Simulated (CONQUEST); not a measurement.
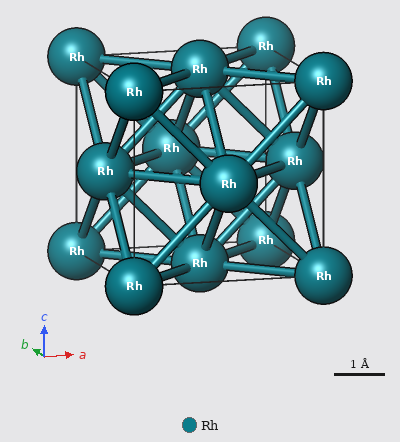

Figure 1. The structure (ball-and-stick view of the cell 2 times as large as that of the calculation, set on its symmetry axes, seen slightly off an axis). Near neighbours in the crystal (not all of them lie inside the picture): Rh has 12 Rh at 2.81 Å.

Band-structure run of Rh

The run: band-structure run of Rh (Fm-3m, 2 atoms in the cell). Method and program: Kohn-Sham DFT of a periodic cell, PBE, PseudoDojo NC PBE, spin-polarised (CONQUEST 1.3).

The structure derives from an entry of the Crystallography Open Database. It belongs to a series of runs on one base structure; here: volume scaled by 1.15.

## The program's output
```
Simulation cell dimensions:     5.3138 a0 x     5.3138 a0 x     7.5149 a0

      Atomic coordinates (a0)
         Atom         X         Y         Z  Species
            1    0.0000    0.0000    0.0000        1
            2    2.6569    2.6569    3.7575        2
    Using
        This calculation includes non-local pseudopotentials,
         with a maximum core radius of      7.75131872

    Job title: Rh
    Job to be run: static calculation

    Ground state search:
      Support functions represented with PAO basis
      1:1 PAO to SF mapping
      Spin-polarised electrons; population difference free
      Solving for the K matrix using diagonalisation
      Using Fermi-Dirac smearing

    Integration grid size:     24 x   24 x   36

    Integration grid spacing:  0.221 a0 x 0.221 a0 x 0.209 a0

    Number of species:  2
    --------------------------------------------------------
    |   #  mass (au)  Charge (e)  SF Rad (a0)  NSF  Label  |
    --------------------------------------------------------
    |   1    102.910      17.000        8.192   13  Rh_1   |
    |   2    102.910      17.000        8.192   13  Rh_2   |
    --------------------------------------------------------

    The functional used will be GGA PBE96

           radial cut-off to be used is taken to be max PAO cut-off radius for this species:    7.751319

           greatest ang. mom. for making density from PAOs:  2

           radial cut-off to be used is taken to be max PAO cut-off radius for this species:    7.751319

           greatest ang. mom. for making density from PAOs:  2
    Minimum blocs/proc is      324. Maximum blocs/proc is      324
    set_atom_dens: In set_atomic_density, electrons (spin=1):      17.000000000000
    set_atom_dens: In set_atomic_density, electrons (spin=2):      17.000000000000
 matrix_size & matrix_size_padH =           26          26

    Screened ion int: energy:    -188.688775904375 Ha

          Harris-Foulkes Energy            :      -234.514722998540918 Ha
          GroundState Energy (E-(1/2)TS)   :      -234.515065782010822 Ha
          Free Energy (E-TS)               :      -234.515408565480726 Ha
          DFT Total Energy                 :      -233.957167248834509 Ha
          Total number of electrons        :        34.000005231368561
          Number of electrons spin up      :        17.000002615684274
          Number of electrons spin down    :        17.000002615684291
          Spin polarisation (NeUP - NeDN)  :        -0.000000000000018
      | Number of electrons (u/d)=        17.000003       17.000003
      |* band energy as 2Tr[K.H] =       -41.112252556243078 Ha
      |  screened ion-ion energy =      -188.688775904374523 Ha
      |  Ha correction           =         1.784129672496725 Ha
      |  XC correction           =        -6.497824210420046 Ha
      | GS Energy as E-(1/2)TS   =      -234.515065782010822 Ha
      | Free Energy as E-TS      =      -234.515408565480726 Ha
      |* Harris-Foulkes energy   =      -234.514722998540918 Ha
      |* DFT total energy        =      -233.957167248834509 Ha
      |  estimated accuracy      =        -0.557555749706410 Ha
    get_E_and_F: Change in energy during last step of electronic optimisation:  0.00000E+00

    BIBLIOGRAPHY: Please consider citing the following references in the conquest.bib file

    CONQUEST:         Bowler2002pt, Miyazaki2004, Nakata2020
    Basis:            Bowler2019
    DM:               Bowler:2006xr
    Pseudopotentials: Hamann2013, Bowler2019
    XC functional:    Perdew1996
```

## File coords.dat
```
    5.3138386406     0.0000000000     0.0000000000
    0.0000000000     5.3138386406     0.0000000000
    0.0000000000     0.0000000000     7.5149026736
2
  0.0000000000   0.0000000000   0.0000000000 1 T T T
  0.5000000000   0.5000000000   0.5000000000 2 T T T
```

The run was set up as follows.

## Input
```
IO.Title Rh
IO.Coordinates coords.dat
IO.FractionalAtomicCoords T
IO.Iprint 2
IO.Iprint_init 1
General.NumberOfSpecies 2
General.PseudopotentialType hamann
AtomMove.TypeOfRun static
AtomMove.FullStress T
Grid.GridCutoff 100
DM.SolutionMethod diagon
Diag.MPMesh F
Diag.kT 0.00099223
minE.SCTolerance 1e-6
SC.MaxIters 100
Spin.SpinPolarised T
Spin.FixSpin F
SC.LinearMixingFactor 0.3
SC.MaxPulay 8
minE.SelfConsistent F
General.LoadRho T
Diag.KspaceLines T
Diag.NumKptLines 9
Diag.NumKpts 6
IO.writeDOS T
%block ChemicalSpeciesLabel
1 102.910 Rh_1
2 102.910 Rh_2
%endblock
%block Rh_1
Atom.SpinNeUp 8.8000
Atom.SpinNeDn 8.2000
%endblock
%block Rh_2
Atom.SpinNeUp 8.2000
Atom.SpinNeDn 8.8000
%endblock
%block Diag.KpointLines
0.000000 0.000000 0.000000
0.000000 0.500000 0.000000
0.000000 0.500000 0.000000
0.500000 0.500000 0.000000
0.500000 0.500000 0.000000
0.000000 0.000000 0.000000
0.000000 0.000000 0.000000
0.000000 0.000000 0.500000
0.000000 0.000000 0.500000
0.000000 0.500000 0.500000
0.000000 0.500000 0.500000
0.500000 0.500000 0.500000
0.500000 0.500000 0.500000
0.000000 0.000000 0.500000
0.000000 0.500000 0.000000
0.000000 0.500000 0.500000
0.500000 0.500000 0.000000
0.500000 0.500000 0.500000
%endblock
```

Launch command:
```bash
Conquest (self-consistent run, then this one in the same folder)
```

## Results in brief

```csv
quantity,value
outcome,converged
space group (tolerance 0.01 Å),Fm-3m (225)
electrons treated,34
Fermi energy of the self-consistent step,−5.979 eV
gap on the band path,0.00 eV
net moment of the cell,0.00 μB
hardware,"1 thread of Intel Xeon (Sapphire Rapids), 16 GiB of memory available, shared host"
wall time,5.4 s
peak memory,0.23 GiB
```

## Notes

Points of doubt noted for this run: small atomic basis.
